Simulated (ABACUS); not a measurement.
**RhTe: 7 runs along one coordinate**

System: RhTe (4 atoms in the cell).
Method: Kohn-Sham DFT of a periodic cell, PBE, PseudoDojo NC SR 0.4.1 PBE standard, no spin polarisation (ABACUS 3.10.1).

The 7 runs differ only in the geometry, by an even scaling of the cell at fixed fractional positions. The structure derives from an entry of the Crystallography Open Database.

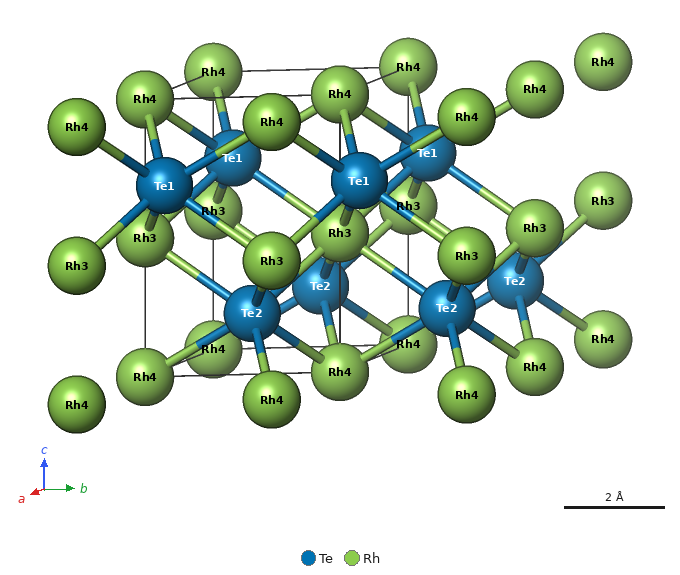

Figure 1. The structure of run 4 (ball-and-stick view of the cell of the calculation, repeated 2 × 2 × 1, seen slightly off an axis; atoms are numbered from 1 in the order of the input).

### The input of run 4
```
INPUT_PARAMETERS
suffix              TeRh
calculation         scf
basis_type          pw
pseudo_dir          ./
symmetry            1
dft_functional      pbe
ecutwfc             89
pseudo_rcut         10
nspin               1
nbands              40
ks_solver           dav
smearing_method     fd
smearing_sigma      0.00367493
scf_thr             1e-08
scf_nmax            100
mixing_type         broyden
mixing_beta         0.7
cal_force           1
cal_stress          1
kpar                4
```

### File STRU of run 4
```
ATOMIC_SPECIES
Te 127.6000 Te.upf
Rh 102.9055 Rh.upf

LATTICE_CONSTANT
1.8897261246

LATTICE_VECTORS
3.9900000000 0.0000000000 0.0000000000
-1.9950000000 3.4554413611 0.0000000000
0.0000000000 0.0000000000 5.6600000000

ATOMIC_POSITIONS
Direct

Te
0.0
2
0.6666666667 0.3333333333 0.7500000000 1 1 1
0.3333333333 0.6666666667 0.2500000000 1 1 1

Rh
0.0
2
0.0000000000 0.0000000000 0.5000000000 1 1 1
0.0000000000 0.0000000000 0.0000000000 1 1 1
```

### File KPT of run 4
```
K_POINTS
0
Gamma
8 8 5 0 0 0
```

Command:
```bash
OMP_NUM_THREADS=1 mpirun -np 4 abacus > log
```

Run 6 differs from it as follows:
```diff
-3.9900000000 0.0000000000 0.0000000000
--1.9950000000 3.4554413611 0.0000000000
-0.0000000000 0.0000000000 5.6600000000
+4.0425060212 0.0000000000 0.0000000000
+-2.0212530106 3.5009129093 0.0000000000
+0.0000000000 0.0000000000 5.7344822256
```

### Results, with one run withheld

```tsv
run	volume per atom (Å³)	free energy per atom, from the lowest run given (meV)	pressure (GPa)
1	18.338	105.29	17.84
2	18.729	66.94	13.64
3	19.119	38.23	9.92
4	19.509	18.08	6.61
5	19.899	5.53	3.67
6	20.289	?	?
7	20.679	0.00	−1.29
```

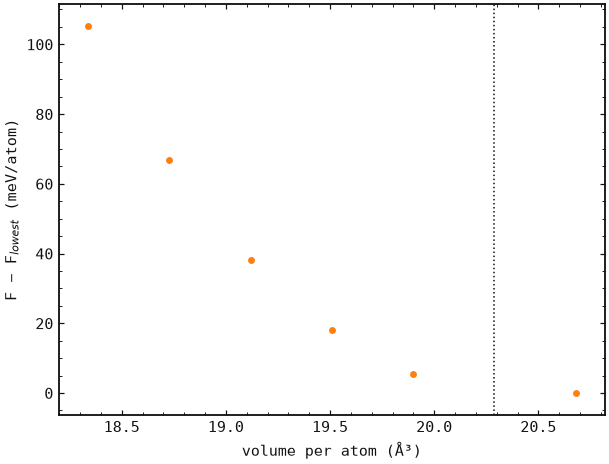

Figure 2. Free energy per atom of the runs given; the dotted line marks run 6.

Estimate the energy of run 6 from the others.

A cubic polynomial in V^(−2/3) (the Birch–Murnaghan form), fitted to the 6 runs given, misses them by at most 0.01 meV per atom. With x = V^(−2/3) − 0.13873 Å⁻², it reads F = 25.194 + 10368 x + 1.0506e+06 x² + 3.6957e+06 x³ (meV per atom). At run 6 it gives −0.26 meV per atom, and the run itself gives −0.25. The slope of the fit gives a pressure −dF/dV of 1.09 GPa there, and the run prints 1.05 GPa. The fit has its minimum at 20.464 Å³ per atom, where V d²F/dV² gives 124 GPa. Cell shape and fractional positions are held, so this is the stiffness under even scaling; the relaxed bulk modulus wasn't computed.

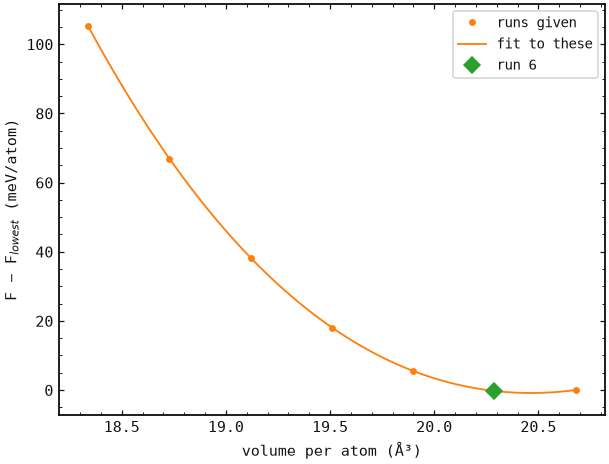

Figure 3. The fit and the withheld run.

### Some lines of the output (run 6)
```
[...]
                          Volume (Bohr^3) = 547.675
                             Volume (A^3) = 81.1569
 E_Fermi        1.2003130366         16.3310966811
 E_Fermi        1.1846251933         16.1176526232
 E_Fermi        1.1990467584         16.3138680831
 E_Fermi        1.1890152891         16.1773829411
 E_Fermi        1.1902097140         16.1936339250
 E_Fermi        1.1902958349         16.1948056601
 E_KS(sigma->0) -888.6703973298      -12090.9810476093
 E_Fermi        1.1902997627         16.1948591011
 final etot is -12090.99467 eV
 EFERMI = 16.194859101 eV
 TOTAL-PRESSURE: 10.453339 KBAR
 !FINAL_ETOT_IS -12090.9946702593006194 eV
```

Run times: 7 timed runs behind this (PBE equation of state; inputs of 4 atoms) took 18 to 20 s of wall time each (median 19 s), on 4 MPI ranks of AMD EPYC 9R45 (Zen 5). The hosts were shared, so the times are rough.
